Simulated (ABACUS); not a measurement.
# Band-structure run of ZrSe$_{2}$ (part 2 of 2)

ZrSe$_{2}$ (3 atoms in the cell); Kohn-Sham DFT of a periodic cell, PBE, SPMS ONCV 1.0 PBE, no spin polarisation (ABACUS 3.10.1); cutoff 1360.57 eV, fermi-dirac of 0.05 eV. The structure derives from an entry of the Crystallography Open Database. It belongs to a series of runs on one base structure; here: bands on the converged density.

Geometry of the input (Å; fractional positions):
```
3.7980  0.0000  0.0000
-1.8990  3.2892  0.0000
0.0000  0.0000  6.1920
Zr 0.0000  0.0000  0.0000
Se 0.6667  0.3333  0.7500
Se 0.3333  0.6667  0.2500
```

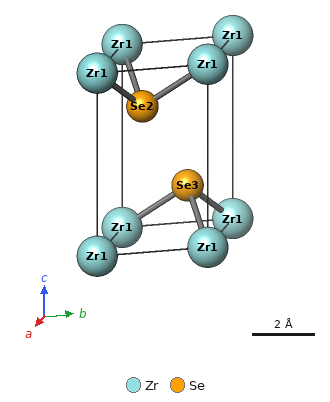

Figure 1. The input geometry (ball-and-stick view of the cell of the calculation, seen slightly off an axis; atoms are numbered from 1 in the order of the input).

### Log, continued
```
 SETUP EXTENDED REAL SPACE GRID FOR GRID INTEGRATION
                          real space grid = [ 45, 45, 75 ]
                 big cell numbers in grid = [ 9, 9, 15 ]
             meshcell numbers in big cell = [ 5, 5, 5 ]
                        extended fft grid = [ 12, 12, 11 ]
                dimension of extened grid = [ 34, 34, 38 ]
                            UnitCellTotal = 75
              Atom number in sub-FFT-grid = 3
    Local orbitals number in sub-FFT-grid = 103
                                ParaV.nnr = 91380
                                 init_chg = file
 try to read charge from file
 Read in the charge density: OUT.ZrSe2//ZrSe2-CHARGE-DENSITY.restart

 LCAO ALGORITHM --------------- ION=   1  ELEC=   1--------------------------------
[... levels at 93 k points of this process ...]

 Density error is 0.00000000000
----------------------------------------------------------
     Energy           Rydberg                 eV
----------------------------------------------------------
 E_KohnSham     -561.4603081967      -7639.0593923113
 E_KS(sigma->0) -561.4602310641      -7639.0583428683
 E_Harris       -561.4603081967      -7639.0593923113
 E_band         -63.9167013485       -869.6313357040
 E_one_elec     -292.2862077882      -3976.7578727312
 E_Hartree      154.4104108128       2100.8614175756
 E_xc           -105.8275629516      -1439.8578615956
 E_Ewald        -317.7567940045      -4323.3029766740
 E_entropy(-TS) -0.0001542652        -0.0020988861
 E_descf        0.0000000000         0.0000000000
 E_exx          0.0000000000         0.0000000000
 E_Fermi        0.7054263427         9.5978177805
----------------------------------------------------------

 charge density convergence is achieved
 final etot is -7639.0593923 eV
 EFERMI = 9.5978177805 eV

 STATE ENERGY(eV) AND OCCUPATIONS    NSPIN == 1
 1/93 kpoint (Cartesian) = 0.0000 0.0000 0.0000 (2206 pws)
       1       -40.1149      0.0215054
       2       -37.6176      0.0215054
       3       -37.6176      0.0215054
       4       -37.6176      0.0215054
       5       -37.6176      0.0215054
       6       -37.6016      0.0215054
       7       -37.6016      0.0215054
       8       -37.6013      0.0215054
       9       -37.6013      0.0215054
      10       -37.5953      0.0215054
      11       -37.5950      0.0215054
      12       -18.1701      0.0215054
      13       -18.0587      0.0215054
      14       -18.0587      0.0215054
      15       -3.83525      0.0215054
      16       -2.57729      0.0215054
      17        4.71983      0.0215054
      18        6.65216      0.0215054
      19        6.65216      0.0215054
      20        9.34200      0.0213771
      21        9.34200      0.0213771
      22        9.40410      0.0210678
      23        10.4393    1.05521e-09
      24        10.4393    1.05521e-09
      25        10.9708    2.55179e-14
      26        13.7241    3.10665e-38
      27        13.7241    3.10665e-38
      28        14.1464    6.67539e-42
      29        14.4971    6.00269e-45
      30        18.4042    6.94523e-79
      31        18.4042    6.94523e-79
      32        21.4871        0.00000
      33        21.8689        0.00000

 2/93 kpoint (Cartesian) = 0.013165 0.0076007 0.0000 (2203 pws)
       1       -40.1146      0.0215054
       2       -37.6176      0.0215054
       3       -37.6176      0.0215054
       4       -37.6175      0.0215054
       5       -37.6175      0.0215054
       6       -37.6016      0.0215054
       7       -37.6016      0.0215054
       8       -37.6013      0.0215054
       9       -37.6012      0.0215054
      10       -37.5952      0.0215054
      11       -37.5950      0.0215054
      12       -18.1690      0.0215054
      13       -18.0633      0.0215054
      14       -18.0597      0.0215054
      15       -3.81228      0.0215054
      16       -2.58002      0.0215054
      17        4.75430      0.0215054
      18        6.61435      0.0215054
      19        6.66611      0.0215054
      20        9.09134      0.0215045
      21        9.22788      0.0214922
      22        9.40922      0.0210217
      23        10.5000    3.13778e-10
      24        10.5584    9.75383e-11
      25        11.0124    1.11000e-14
      26        13.5586    8.50394e-37
      27        13.7123    3.93214e-38
      28        14.2983    3.19496e-43
      29        14.7800    2.09073e-47
      30        18.3557    1.82999e-78
      31        18.5087    8.59032e-80
      32        21.3356        0.00000
      33        21.5935        0.00000

 3/93 kpoint (Cartesian) = 0.026330 0.015201 0.0000 (2205 pws)
       1       -40.1140      0.0215054
       2       -37.6176      0.0215054
       3       -37.6176      0.0215054
       4       -37.6175      0.0215054
       5       -37.6173      0.0215054
       6       -37.6016      0.0215054
       7       -37.6016      0.0215054
       8       -37.6012      0.0215054
       9       -37.6012      0.0215054
      10       -37.5952      0.0215054
      11       -37.5950      0.0215054
      12       -18.1659      0.0215054
      13       -18.0767      0.0215054
      14       -18.0625      0.0215054
      15       -3.74490      0.0215054
      16       -2.58785      0.0215054
      17        4.85612      0.0215054
      18        6.51602      0.0215054
      19        6.70550      0.0215054
      20        8.54196      0.0215054
      21        8.98284      0.0215053
      22        9.39535      0.0211369
      23        10.5277    1.80027e-10
      24        10.8143    5.84426e-13
      25        11.1394    8.76636e-16
      26        13.3519    5.31016e-35
      27        13.6908    6.04438e-38
      28        14.7085    8.74889e-47
      29        15.3364    3.07777e-52
      30        18.2436    1.72287e-77
      31        18.8092    2.10411e-82
      32        20.6986        0.00000
      33        21.0892        0.00000

 4/93 kpoint (Cartesian) = 0.039494 0.022802 0.0000 (2199 pws)
       1       -40.1129      0.0215054
       2       -37.6176      0.0215054
       3       -37.6176      0.0215054
       4       -37.6174      0.0215054
       5       -37.6170      0.0215054
       6       -37.6016      0.0215054
       7       -37.6016      0.0215054
       8       -37.6012      0.0215054
       9       -37.6012      0.0215054
      10       -37.5952      0.0215054
      11       -37.5949      0.0215054
      12       -18.1612      0.0215054
      13       -18.0974      0.0215054
      14       -18.0669      0.0215054
      15       -3.63771      0.0215054
      16       -2.59986      0.0215054
      17        5.02003      0.0215054
      18        6.39098      0.0215054
      19        6.76300      0.0215054
      20        7.89759      0.0215054
      21        8.71582      0.0215054
      22        9.30094      0.0214488
      23        10.4706    5.64552e-10
      24        11.0883    2.43542e-15
      25        11.3109    2.83825e-17
      26        13.2881    1.90056e-34
      27        13.6919    5.91008e-38
      28        15.2607    1.39767e-51
      29        15.9597    1.18620e-57
      30        18.1506    1.10564e-76
      31        19.2709    2.05669e-86
      32        19.7820        0.00000
      33        20.5935        0.00000

 5/93 kpoint (Cartesian) = 0.052659 0.030403 0.0000 (2191 pws)
       1       -40.1116      0.0215054
       2       -37.6176      0.0215054
       3       -37.6176      0.0215054
       4       -37.6173      0.0215054
       5       -37.6166      0.0215054
       6       -37.6016      0.0215054
       7       -37.6016      0.0215054
       8       -37.6012      0.0215054
       9       -37.6012      0.0215054
      10       -37.5951      0.0215054
      11       -37.5949      0.0215054
      12       -18.1553      0.0215054
      13       -18.1231      0.0215054
      14       -18.0725      0.0215054
      15       -3.49858      0.0215054
      16       -2.61448      0.0215054
      17        5.23491      0.0215054
      18        6.27187      0.0215054
      19        6.82659      0.0215054
      20        7.25099      0.0215054
      21        8.47425      0.0215054
      22        9.08790      0.0215046
      23        10.3732    3.95828e-09
      24        11.3254    2.12493e-17
      25        11.4991    6.58483e-19
      26        13.3918    2.38974e-35
      27        13.7460    2.00578e-38
      28        15.8144    2.16806e-56
      29        16.5081    2.04341e-62
      30        18.2013    4.01657e-77
      31        18.8739    5.77902e-83
      32        19.8164        0.00000
      33        20.1980        0.00000

 6/93 kpoint (Cartesian) = 0.065824 0.038004 0.0000 (2192 pws)
       1       -40.1101      0.0215054
       2       -37.6176      0.0215054
       3       -37.6176      0.0215054
       4       -37.6172      0.0215054
       5       -37.6162      0.0215054
       6       -37.6016      0.0215054
       7       -37.6015      0.0215054
       8       -37.6013      0.0215054
       9       -37.6011      0.0215054
      10       -37.5950      0.0215054
      11       -37.5949      0.0215054
      12       -18.1549      0.0215054
      13       -18.1452      0.0215054
      14       -18.0787      0.0215054
      15       -3.33899      0.0215054
      16       -2.62925      0.0215054
      17        5.47449      0.0215054
      18        6.17370      0.0215054
      19        6.67349      0.0215054
      20        6.88101      0.0215054
      21        8.28109      0.0215054
      22        8.77012      0.0215054
      23        10.2657    3.39996e-08
      24        11.5077    5.53708e-19
      25        11.6984    1.22100e-20
      26        13.6133    2.85040e-37
      27        13.8616    1.98646e-39
      28        16.1600    2.15999e-59
      29        16.8689    1.50156e-65
      30        18.1187    2.09582e-76
      31        18.4999    1.02289e-79
      32        19.9787        0.00000
      33        19.9811        0.00000

[... levels at 87 further k points ...]

 --------------------------------------------
 !FINAL_ETOT_IS -7639.059392311310 eV
 --------------------------------------------

 Output bands in file: OUT.ZrSe2/BANDS_1.dat
```

### Standard output
```
ABACUS v3.10.1

               Atomic-orbital Based Ab-initio Computation at UStc

%%%%%%%%%%%%%%%%%%%%%%%%%%%%%%%%%%%%%%%%%%%%%%%%%%%%%%%%%%%%%%%%%%%%%%%%%%%%%%%%%%%%%%%%%%%%%%%%%%%%%%%%%
 Warning: the number of valence electrons in pseudopotential > 4 for Zr: [Kr] 4d2 5s2
 Warning: the number of valence electrons in pseudopotential > 6 for Se: [Ar] 3d10 4s2 4p4
 Pseudopotentials with additional electrons can yield (more) accurate outcomes, but may be less efficient.
 If you're confident that your chosen pseudopotential is appropriate, you can safely ignore this warning.
%%%%%%%%%%%%%%%%%%%%%%%%%%%%%%%%%%%%%%%%%%%%%%%%%%%%%%%%%%%%%%%%%%%%%%%%%%%%%%%%%%%%%%%%%%%%%%%%%%%%%%%%%

 UNIFORM GRID DIM        : 45 * 45 * 75
 UNIFORM GRID DIM(BIG)   : 9 * 9 * 15
 ---------------------------------------------------------
 ---------------------------------------------------------
 SPIN    KPOINTS         PROCESSORS  THREADS     NBASE
 1       93              4           4           103
 ---------------------------------------------------------
 Use Systematically Improvable Atomic bases
 ---------------------------------------------------------
 ELEMENT ORBITALS        NBASE       NATOM       XC
 Zr      4s3p3d1f-8au    35          1
 Se      3s3p3d1f-7au    34          2
 ---------------------------------------------------------
 Initial plane wave basis and FFT box
 ---------------------------------------------------------
 -------------------------------------------
 NONSELF-CONSISTENT :
 -------------------------------------------
 START CHARGE      : file
 ITER       ETOT/eV          EDIFF/eV         DRHO
 GE1     -7.63905939e+03   0.00000000e+00   0.0000e+00
```
